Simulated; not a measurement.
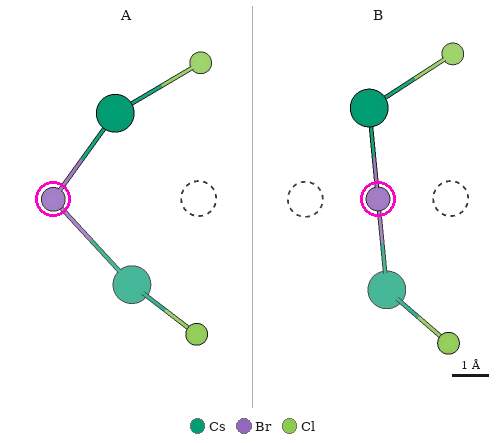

A vacancy jump of bromine in Cs$_{2}$BrCl (P4/mmm phase), in a cell of charge +1 (on a uniform background) with 15 atoms, whose images lie 8.3 Å apart. One frame is the relaxed vacancy; in the other the neighbouring Br atom (ringed) was set half-way along its jump of 4.16 Å and all atoms were relaxed in the symmetry of that start. Dashed circles mark empty sites. Style: ball-and-stick. Shown: the slice 3.8 Å thick through the jump, out to 4.5 Å from its middle, across the jump.

Computed with DFT PBEsol, scalar-relativistic, plane waves, PAW. Set-up: plane-wave cutoff 420 eV; k-point mesh 4 × 4 × 4; occupations gaussian; smearing width 0.05 eV; no spin polarisation; atoms relaxed in a fixed cell; force threshold 0.02 eV/Å.

### Which frame is the half-way one, and how far apart are the two in energy?

Frame B is the half-way start after relaxation. It lies 0.94 eV above the relaxed vacancy. The atom stays half-way, on the straight line. The symmetry of the start was kept and can hold it there, so for a path with one hump at the middle this is the barrier or an upper bound to it. There it has 4 Cs as nearest neighbours, the closest at 3.20 Å. The gap on the mesh is 4.22 eV with the relaxed vacancy and 3.90 eV half-way.

Limits of the set-up: the periodic images lie only 8.3 Å apart, so the values are limited by the cell's size; the cell is charged, on a uniform background, and energies carry no finite-size correction.

Of two of the runs behind this (PBEsol relaxation; inputs of 15 atoms), the shorter took 2.5 min of wall time and the longer 2.7 min, on 4 threads of Intel Xeon at 2.5 GHz (Skylake/Cascade Lake). Launch command: `dft run input.yaml --threads 4 --pin off --max-ram 9216MiB --backend cpu --events-out ev --progress --plain --runs-dir out`. The hosts were shared with other jobs. The program was a development build.
